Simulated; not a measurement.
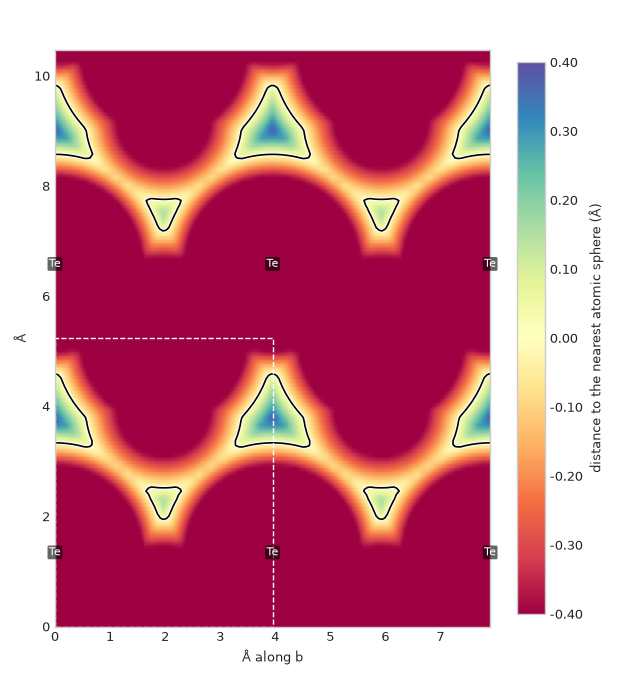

Map of the distance to the nearest atomic sphere in TePtSe in space group P3m1, computed on the section x = 0.000 (parallel to b and c; the dashed line is one cell). The black line marks the spheres' surfaces; positive values are empty space; unlabelled circles belong to atoms above or below the section.

Atoms are hard spheres with van der Waals radii (Alvarez): Te 1.99 Å, Pt 2.29 Å, Se 1.82 Å.

The cell is taken from coordinates from a relaxation with the program, DFT PBE, scalar-relativistic, plane waves, PAW.

```cif
data_structure
_symmetry_space_group_name_H-M 'P3m1'
_symmetry_Int_Tables_number 156
_cell_length_a 3.9514
_cell_length_b 3.9514
_cell_length_c 5.2386
_cell_angle_alpha 90.000
_cell_angle_beta 90.000
_cell_angle_gamma 120.000
_cell_volume 70.84
loop_
_atom_site_label
_atom_site_type_symbol
_atom_site_symmetry_multiplicity
_atom_site_Wyckoff_symbol
_atom_site_fract_x
_atom_site_fract_y
_atom_site_fract_z
_atom_site_occupancy
Te1 Te 1 a 0.00000 0.00000 0.25707 1
Pt1 Pt 1 b 0.33333 0.66667 0.99163 1
Se1 Se 1 c 0.66667 0.33333 0.75130 1
```

Where is the largest hole in this section, and how large is it?

Answer. At 0.000, 0.000, 0.715 (fractional), where the distance reaches 0.41 Å; it is enclosed by 3 Pt + 3 Se + 1 Te (then 1 Te). It is the largest hole of the crystal.

How much of the crystal lies outside the spheres?

Answer. About 6 % of the cell's volume, and 6 % of this section's area.

What can pass through?

Answer. The largest sphere that fits anywhere has a diameter of 0.82 Å; the largest that can travel through the crystal, about 0.3 Å.

Cost: the PBE cell relaxation behind this (3 atoms in its input) took 4.9 min of wall time on one thread of Intel Xeon Platinum 8488C (Sapphire Rapids), with a peak memory of 0.73 GiB. Launch command: `dft run input.yaml --threads 1 --pin off --max-ram 2560MiB --backend cpu --events-out ev --progress --plain --runs-dir out`. The host was shared, and the program was a development build.
